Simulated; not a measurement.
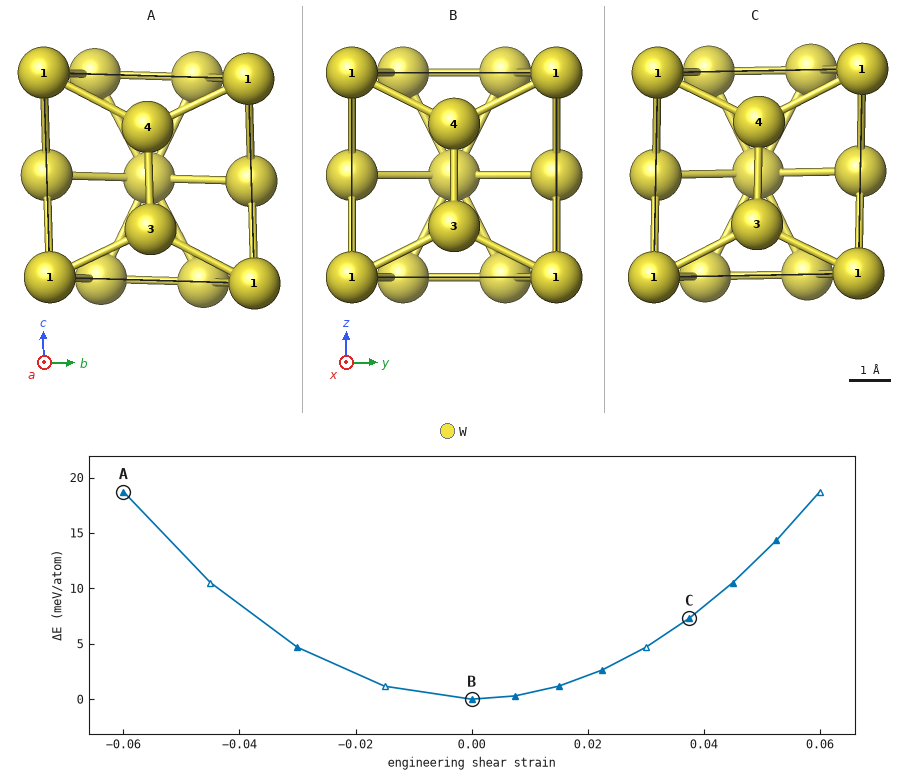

Energy scan for crystalline W (Pm-3n), in which the cell is strained in shear in the yz plane, with the atoms kept at their fractional coordinates. x, y and z are the Cartesian axes of the input. The lettered frames are marked on the plot. Hollow markers are points alike by symmetry, not computed again. A ball-and-stick model of the cell of the calculation, seen along the a axis.

Theory: DFT PBEsol, scalar-relativistic, plane waves, PAW. Set-up: plane-wave cutoff 420 eV; k-point mesh 8 × 8 × 8; occupations gaussian; smearing width 0.15 eV; no spin polarisation. Energies (free energies at the smearing named) are counted from the relaxed crystal.

What does the scan show?

Of the computed points the lowest is at the strain 0.00, 0.0 meV/atom. The curvature at zero strain, (1/V) d²E/dε², is about 100 GPa; it is C₄₄ with clamped ions. The distortion takes the space group from Pm-3n to Cccm. At the strain −0.06 the cell of the drawing goes b 5.032 → 5.034 Å, c 5.032 → 5.034 Å, α 90.0° → 93.4°.

The computed points:

| engineering shear strain | ΔE (meV/atom) |
| --- | --- |
| −0.0600 | 18.7 |
| −0.0450 | 10.5 |
| −0.0300 | 4.7 |
| −0.0150 | 1.2 |
| 0.0000 | 0.0 |
| 0.0075 | 0.3 |
| 0.0150 | 1.2 |
| 0.0225 | 2.6 |
| 0.0300 | 4.7 |
| 0.0375 | 7.3 |
| 0.0450 | 10.5 |
| 0.0525 | 14.3 |
| 0.0600 | 18.7 |

Points that are alike by symmetry were computed once.

Time and hardware: 9 of the runs behind this (PBEsol single point; inputs of 8 atoms) needed 14 to 46 s of wall time each (median 43 s), on 2 threads of Intel Xeon at 2.5 GHz (Skylake/Cascade Lake). Launch command: `dft run input.yaml --threads 2 --pin off --max-ram 5120MiB --backend cpu --events-out ev --progress --plain --runs-dir out`. The hosts were shared, and the program was a development build.
